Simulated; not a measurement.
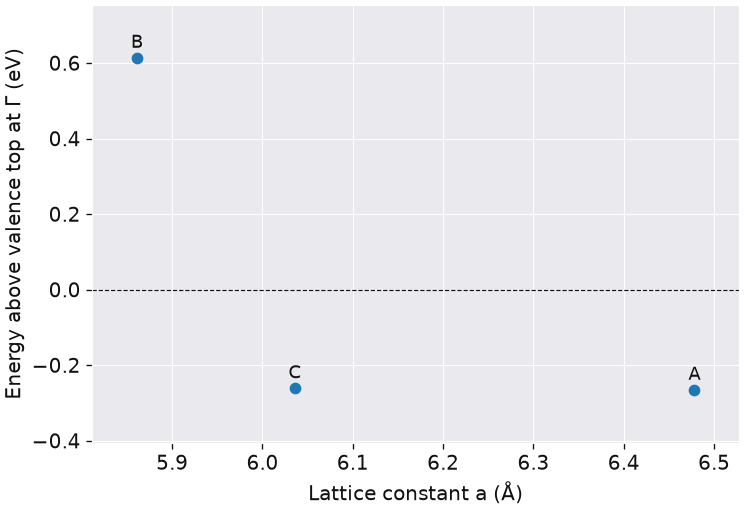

Lowest conduction level at Γ, counted from the valence-band top at Γ, for three zincblende crystals against the lattice constant, each in its database cell. A negative value at Γ means that the s-like level, then filled, lies under the p-like triplet: the bands are inverted and there is no gap. All by LAPW with PBEsol, without spin-orbit coupling, no moments; potentials: all-electron LAPW.

> Which letter is which compound? They are InAs, InSb and InP.

A is InSb; B is InP; C is InAs.

> How does the value at Γ change from P to Sb?

InP 0.61, InAs −0.26 and InSb −0.27 eV: it falls by 0.88 eV overall, and InAs and InSb lie too close to rank.

| compound | a (Å) | k mesh | Γ (eV) |
| --- | --- | --- | --- |
| InP | 5.861 | 8×8×8 | 0.61 |
| InAs | 6.036 | 8×8×8 | −0.26 |
| InSb | 6.478 | 9×9×9 | −0.27 |

Spin-orbit coupling is left out, which matters for Sb, In and As. LDA, GGA and most meta-GGA functionals understate gaps. Measured InAs has a positive gap at its own volume; this functional understates it. Measured InSb has a positive gap at its own volume; this functional understates it. The cells are as the databases list them, so they lie at different pressures for this functional.

Timing: 3 timed runs behind this (inputs of 2 atoms) took 16 to 39 s of wall time each, on one thread of Intel Xeon at 2.5 GHz (Skylake/Cascade Lake), where recorded. Launch command of the longest: `dft run input.yaml --threads 1 --pin off --max-ram 3072MiB --backend cpu --events-out ev --progress --plain --runs-dir out`. Some hosts were shared with other jobs. The program was a development build.
